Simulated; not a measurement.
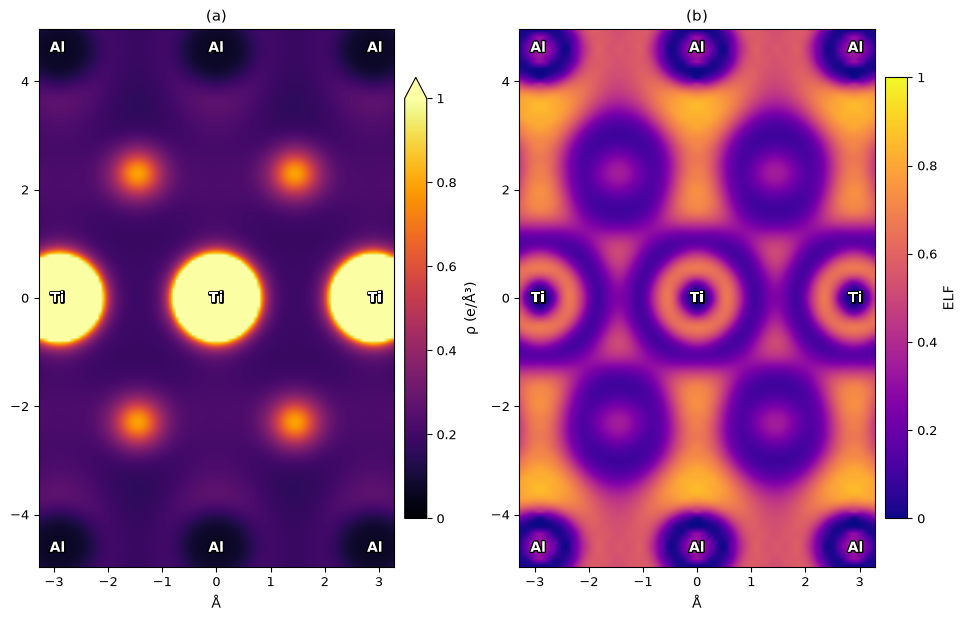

Figure 1: Ti3Al. (a) valence charge density (pseudo); (b) ELF on the (100) plane of the conventional cell.

Space group P-6m2; a cell that goes back to a database of computed crystals (as listed there, or changed since), not necessarily the ambient phase; started from the database_187 prototype, which need not be the ambient phase; computed without spin polarisation.

Method: DFT PBE, scalar-relativistic, plane waves, PAW.

Core electrons are frozen (PAW), and the valence fields are smoothed inside the atomic spheres.

### What does the map show?

Atoms in the plane: Ti and Al.
Atoms just off the plane (Ti, 0.8 Å away) can leave unmarked features too.
Al–Al (2.93 Å): the density is about 0.18 e/Å³ at the midpoint; the ELF is about 0.55 at the midpoint.
Ti–Ti (2.93 Å): ρ is about 0.19 e/Å³ halfway; the ELF is about 0.25 at the midpoint; no localised pair shows between them.
Between the atoms the lowest density in this plane is 0.16 e/Å³.
The ELF has a maximum of about 0.75 in the space between the atoms, 1.7 Å from four Ti atoms, on no atom or two-centre bond.
The features right at Ti lie inside the PAW spheres, where the map follows smoothed inner orbitals and isn't to be read closely.

The PBE cell relaxation behind this (4 atoms in its input) needed 98 s of wall time on one thread of Arm Neoverse V2, with a peak memory of 0.47 GiB. Launch command: `dft run input.yaml --threads 1 --pin off --max-ram 2560MiB --backend cpu --events-out ev --progress --plain --runs-dir out`. The host was shared, so the time is rough. The program was a development build.
